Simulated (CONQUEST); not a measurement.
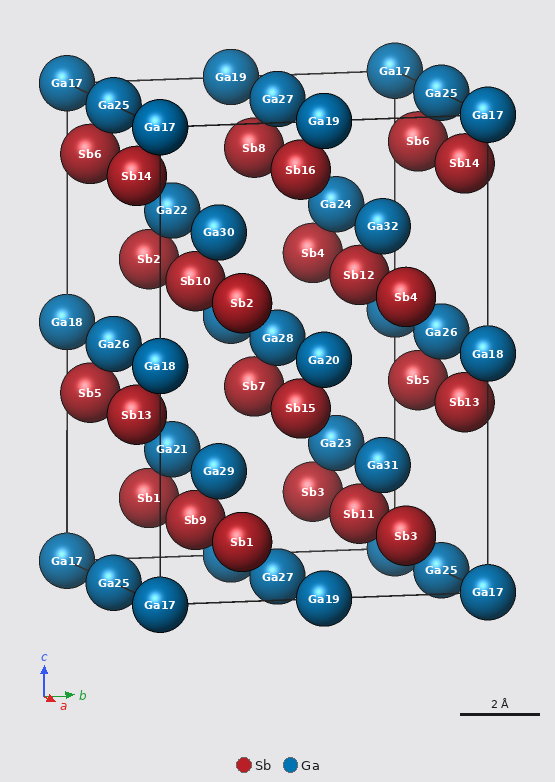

*The input geometry (spheres-only view of the cell of the calculation, seen slightly off an axis; atoms are numbered from 1 in the order of the input).*

**GaSb: converge calculation**

- system: GaSb (F-43m, 32 atoms in the cell)
- method: Kohn-Sham DFT of a periodic cell, PBEsol, PseudoDojo NC PBEsol, no spin polarisation (CONQUEST 1.3)

The structure derives from an entry of the Crystallography Open Database. It belongs to a series of runs on one base structure; here: supercell = 2.

Input:
```
IO.Title GaSb
IO.Coordinates coords.dat
IO.FractionalAtomicCoords T
IO.Iprint 2
IO.Iprint_init 1
General.NumberOfSpecies 2
General.PseudopotentialType hamann
AtomMove.TypeOfRun static
AtomMove.FullStress T
Grid.GridCutoff 120
DM.SolutionMethod diagon
Diag.MPMesh T
Diag.GammaCentred T
Diag.MPMeshX 1
Diag.MPMeshY 1
Diag.MPMeshZ 1
Diag.kT 0.00183747
minE.SCTolerance 1e-6
SC.MaxIters 100
IO.AtomChargeOutput T
SC.KerkerPreCondition T
SC.KerkerFactor 0.3
SC.LinearMixingFactor 0.3
%block ChemicalSpeciesLabel
1 121.750 Sb
2 69.720 Ga
%endblock
```

Machine: 1 thread of AMD EPYC (Zen 3), 64 GiB of memory available, shared host.

Run as:
```bash
OMP_NUM_THREADS=1 Conquest
```

Log:
```
Simulation cell dimensions:    16.3502 a0 x    16.3502 a0 x    23.1227 a0

      Atomic coordinates (a0)
         Atom         X         Y         Z  Species
            1    0.0000    4.0876    2.8903        1
            2    0.0000    4.0876   14.4517        1
            3    0.0000   12.2627    2.8903        1
            4    0.0000   12.2627   14.4517        1
            5    4.0876    0.0000    8.6710        1
            6    4.0876    0.0000   20.2324        1
            7    4.0876    8.1751    8.6710        1
            8    4.0876    8.1751   20.2324        1
            9    8.1751    4.0876    2.8903        1
           10    8.1751    4.0876   14.4517        1
           11    8.1751   12.2627    2.8903        1
           12    8.1751   12.2627   14.4517        1
           13   12.2627    0.0000    8.6710        1
           14   12.2627    0.0000   20.2324        1
           15   12.2627    8.1751    8.6710        1
           16   12.2627    8.1751   20.2324        1
           17    0.0000    0.0000    0.0000        2
           18    0.0000    0.0000   11.5613        2
           19    0.0000    8.1751    0.0000        2
           20    0.0000    8.1751   11.5613        2
           21    4.0876    4.0876    5.7807        2
           22    4.0876    4.0876   17.3420        2
           23    4.0876   12.2627    5.7807        2
           24    4.0876   12.2627   17.3420        2
           25    8.1751    0.0000    0.0000        2
           26    8.1751    0.0000   11.5613        2
           27    8.1751    8.1751    0.0000        2
           28    8.1751    8.1751   11.5613        2
           29   12.2627    4.0876    5.7807        2
           30   12.2627    4.0876   17.3420        2
           31   12.2627   12.2627    5.7807        2
           32   12.2627   12.2627   17.3420        2

         Monkhorst-Pack mesh:   1 x   1 x   1 gamma-centred
        This calculation includes non-local pseudopotentials,
         with a maximum core radius of      7.96143864

    Job title: GaSb
    Job to be run: static calculation

    Ground state search:
      Support functions represented with PAO basis
      1:1 PAO to SF mapping
      Non-spin-polarised electrons
      Solving for the K matrix using diagonalisation
      Using Fermi-Dirac smearing

    Integration grid size:     96 x   96 x  120

    Integration grid spacing:  0.170 a0 x 0.170 a0 x 0.193 a0

    Number of species:  2
    --------------------------------------------------------
    |   #  mass (au)  Charge (e)  SF Rad (a0)  NSF  Label  |
    --------------------------------------------------------
    |   1    121.750      15.000        7.708    9  Sb     |
    |   2     69.720      13.000        8.286    9  Ga     |
    --------------------------------------------------------
          SCF tolerance:                 0.00000100
          SCF iterations:               100

    LibXC version:  6. 2. 2
    Using the GGA functional Perdew, Burke & Ernzerhof SOL
    Using the GGA functional Perdew, Burke & Ernzerhof SOL

           radial cut-off to be used is taken to be max PAO cut-off radius for this species:    7.435009

           greatest ang. mom. for making density from PAOs:  2

           radial cut-off to be used is taken to be max PAO cut-off radius for this species:    7.961439

           greatest ang. mom. for making density from PAOs:  2
    Minimum blocs/proc is    17280. Maximum blocs/proc is    17280
    set_atom_dens: In set_atomic_density, electrons :     448.000000000000
 matrix_size & matrix_size_padH =          288         288

    Screened ion int: energy:   -2071.203923568414 Ha

    new_SC_potl: Starting.  Tolerance:  0.10000E-05

    PulayMixSC: Starting Pulay mixing, A_up =  0.300 A_dn =  0.300
    PulayMixSC: Spin non-polarised calculation.
    PulayMixSC: with Kerker preconditioning, q0 =  0.300
          Harris-Foulkes Energy            :     -2672.852004750863671 Ha
          GroundState Energy (E-(1/2)TS)   :     -2672.852345089272148 Ha
          Free Energy (E-TS)               :     -2672.852685427680626 Ha
          DFT Total Energy                 :     -2672.777652397523525 Ha
          Total number of electrons        :       447.999999999963563
    PulayMixSC: Pulay iteration     1 residual:              0.34734E-03
          Harris-Foulkes Energy            :     -2672.841888979774922 Ha
          GroundState Energy (E-(1/2)TS)   :     -2672.842305191945343 Ha
          Free Energy (E-TS)               :     -2672.842721404115764 Ha
          DFT Total Energy                 :     -2672.784640272108390 Ha
          Total number of electrons        :       448.000109591043895
    PulayMixSC: Pulay iteration     2 residual:              0.29209E-03
          Harris-Foulkes Energy            :     -2672.808788078144516 Ha
          GroundState Energy (E-(1/2)TS)   :     -2672.809880578292450 Ha
          Free Energy (E-TS)               :     -2672.810973078440838 Ha
          DFT Total Energy                 :     -2672.803824628026632 Ha
          Total number of electrons        :       448.000546537624643
    PulayMixSC: Pulay iteration     3 residual:              0.82122E-04
          Harris-Foulkes Energy            :     -2672.804721303858514 Ha
          GroundState Energy (E-(1/2)TS)   :     -2672.806164269249166 Ha
          Free Energy (E-TS)               :     -2672.807607234640273 Ha
          DFT Total Energy                 :     -2672.804341232451407 Ha
          Total number of electrons        :       448.000267087114821
    PulayMixSC: Pulay iteration     4 residual:              0.21376E-04
          Harris-Foulkes Energy            :     -2672.804151130947048 Ha
          GroundState Energy (E-(1/2)TS)   :     -2672.805748486037373 Ha
          Free Energy (E-TS)               :     -2672.807345841127699 Ha
          DFT Total Energy                 :     -2672.804003379935239 Ha
          Total number of electrons        :       448.000351418931018
    PulayMixSC: Pulay iteration     5 residual:              0.18086E-04
          Harris-Foulkes Energy            :     -2672.804271484520086 Ha
          GroundState Energy (E-(1/2)TS)   :     -2672.805794058792344 Ha
          Free Energy (E-TS)               :     -2672.807316633064602 Ha
          DFT Total Energy                 :     -2672.804221103307100 Ha
          Total number of electrons        :       448.000391460543540
    PulayMixSC: Pulay iteration     6 residual:              0.82124E-05
          Harris-Foulkes Energy            :     -2672.804143714836755 Ha
          GroundState Energy (E-(1/2)TS)   :     -2672.805703206618546 Ha
          Free Energy (E-TS)               :     -2672.807262698400336 Ha
          DFT Total Energy                 :     -2672.804149037628576 Ha
          Total number of electrons        :       448.000328068319732
    PulayMixSC: Pulay iteration     7 residual:              0.47941E-05
          Harris-Foulkes Energy            :     -2672.804172421640487 Ha
          GroundState Energy (E-(1/2)TS)   :     -2672.805718327531849 Ha
          Free Energy (E-TS)               :     -2672.807264233423211 Ha
          DFT Total Energy                 :     -2672.804179615608973 Ha
          Total number of electrons        :       448.000329718730143
    PulayMixSC: Pulay iteration     8 residual:              0.30628E-05
          Harris-Foulkes Energy            :     -2672.804159037292720 Ha
          GroundState Energy (E-(1/2)TS)   :     -2672.805714673483180 Ha
          Free Energy (E-TS)               :     -2672.807270309673640 Ha
          DFT Total Energy                 :     -2672.804160282508747 Ha
          Total number of electrons        :       448.000372486713502
    PulayMixSC: Pulay iteration     9 residual:              0.92343E-06
    PulayMixSC: Reached SCF tolerance of  0.92343E-06 after      9 iterations
      | Number of electrons      =       448.000372
      |* band energy as 2Tr[K.H] =      -355.132638386417170 Ha
      |  screened ion-ion energy =     -2071.203923568414211 Ha
      |  Ha correction           =         8.917042581797613 Ha
      |  XC correction           =      -255.384666563487912 Ha
      | GS Energy as E-(1/2)TS   =     -2672.805714673483180 Ha
      | Free Energy as E-TS      =     -2672.807270309673640 Ha
      |* Harris-Foulkes energy   =     -2672.804159037292720 Ha
      |* DFT total energy        =     -2672.804160282508747 Ha
      |  estimated accuracy      =         0.000001245216026 Ha

    force: Forces on atoms (Ha/a0)
    force:  Atom   X              Y              Z
    force:     1  -0.0000000000  -0.0000000000   0.0000000000
    force:     2   0.0000000000  -0.0000000000   0.0000000000
    force:     3  -0.0000000000  -0.0000000000   0.0000000000
    force:     4  -0.0000000000  -0.0000000000   0.0000000000
    force:     5   0.0000000000  -0.0000000000  -0.0000000000
    force:     6   0.0000000000  -0.0000000000   0.0000000000
    force:     7   0.0000000000  -0.0000000000  -0.0000000000
    force:     8   0.0000000000  -0.0000000000   0.0000000000
    force:     9   0.0000000000   0.0000000000   0.0000000000
    force:    10   0.0000000000   0.0000000000   0.0000000000
    force:    11   0.0000000000   0.0000000000   0.0000000000
    force:    12   0.0000000000   0.0000000000   0.0000000000
    force:    13   0.0000000000  -0.0000000000  -0.0000000000
    force:    14  -0.0000000000  -0.0000000000   0.0000000000
    force:    15   0.0000000000   0.0000000000   0.0000000000
    force:    16   0.0000000000  -0.0000000000   0.0000000000
    force:    17  -0.0000000000  -0.0000000000   0.0000000000
    force:    18  -0.0000000000  -0.0000000000   0.0000000000
    force:    19  -0.0000000000   0.0000000000   0.0000000000
    force:    20  -0.0000000000  -0.0000000000  -0.0000000000
    force:    21   0.0000000000  -0.0000000000   0.0000000000
    force:    22   0.0000000000  -0.0000000000   0.0000000000
    force:    23   0.0000000000  -0.0000000000   0.0000000000
    force:    24   0.0000000000  -0.0000000000   0.0000000000
    force:    25   0.0000000000  -0.0000000000   0.0000000000
    force:    26   0.0000000000  -0.0000000000   0.0000000000
    force:    27   0.0000000000  -0.0000000000   0.0000000000
    force:    28  -0.0000000000  -0.0000000000  -0.0000000000
    force:    29   0.0000000000  -0.0000000000   0.0000000000
    force:    30   0.0000000000  -0.0000000000   0.0000000000
    force:    31   0.0000000000  -0.0000000000   0.0000000000
    force:    32   0.0000000000  -0.0000000000   0.0000000000

    force: Maximum force :        0.00000000(Ha/a0) on atom         2 in z direction
    force: Force Residual:        0.00000000 Ha/a0
    force: Total stress:         -7.16010953     0.00000000     0.00000000 GPa
                            -0.00000000    -7.16010953    -0.00000000
                             0.00000000     0.00000000    -1.61645730
    force: Average pressure:      5.31222546 GPa

    force: Finished force
    get_E_and_F: Change in energy during last step of electronic optimisation:  0.13384E-04

    BIBLIOGRAPHY: Please consider citing the following references in the conquest.bib file

    CONQUEST:         Bowler2002pt, Miyazaki2004, Nakata2020
    Basis:            Bowler2019
    DM:               Bowler:2006xr
    Pseudopotentials: Hamann2013, Bowler2019
    XC references from LibXC:
```

File coords.dat:
```
   16.3502100936     0.0000000000     0.0000000000
    0.0000000000    16.3502100936     0.0000000000
    0.0000000000     0.0000000000    23.1226888609
32
  0.0000000000   0.2500000000   0.1250000000 1 T T T
  0.0000000000   0.2500000000   0.6250000000 1 T T T
  0.0000000000   0.7500000000   0.1250000000 1 T T T
  0.0000000000   0.7500000000   0.6250000000 1 T T T
  0.2500000000   0.0000000000   0.3750000000 1 T T T
  0.2500000000   0.0000000000   0.8750000000 1 T T T
  0.2500000000   0.5000000000   0.3750000000 1 T T T
  0.2500000000   0.5000000000   0.8750000000 1 T T T
  0.5000000000   0.2500000000   0.1250000000 1 T T T
  0.5000000000   0.2500000000   0.6250000000 1 T T T
  0.5000000000   0.7500000000   0.1250000000 1 T T T
  0.5000000000   0.7500000000   0.6250000000 1 T T T
  0.7500000000   0.0000000000   0.3750000000 1 T T T
  0.7500000000   0.0000000000   0.8750000000 1 T T T
  0.7500000000   0.5000000000   0.3750000000 1 T T T
  0.7500000000   0.5000000000   0.8750000000 1 T T T
  0.0000000000   0.0000000000   0.0000000000 2 T T T
  0.0000000000   0.0000000000   0.5000000000 2 T T T
  0.0000000000   0.5000000000   0.0000000000 2 T T T
  0.0000000000   0.5000000000   0.5000000000 2 T T T
  0.2500000000   0.2500000000   0.2500000000 2 T T T
  0.2500000000   0.2500000000   0.7500000000 2 T T T
  0.2500000000   0.7500000000   0.2500000000 2 T T T
  0.2500000000   0.7500000000   0.7500000000 2 T T T
  0.5000000000   0.0000000000   0.0000000000 2 T T T
  0.5000000000   0.0000000000   0.5000000000 2 T T T
  0.5000000000   0.5000000000   0.0000000000 2 T T T
  0.5000000000   0.5000000000   0.5000000000 2 T T T
  0.7500000000   0.2500000000   0.2500000000 2 T T T
  0.7500000000   0.2500000000   0.7500000000 2 T T T
  0.7500000000   0.7500000000   0.2500000000 2 T T T
  0.7500000000   0.7500000000   0.7500000000 2 T T T
```

Results in brief:

- outcome: converged
- space group (tolerance 0.01 Å): F-43m (216)
- electrons treated: 448
- free energy: −72730.7910 eV
- Fermi energy of the self-consistent step: −4.367 eV
- gap on the k-point mesh: 0.25 eV
- pressure: 5.31 GPa
- largest force (length of the vector): under 0.001 eV/Å
- wall time: 3.6 min
- peak memory: 4.1 GiB

Remarks:

Settings chosen away from the usual ones: supercell = 2. The settings depart from the standard set-up of this series, which can bear on the numbers. Points of doubt noted for this run: small atomic basis.
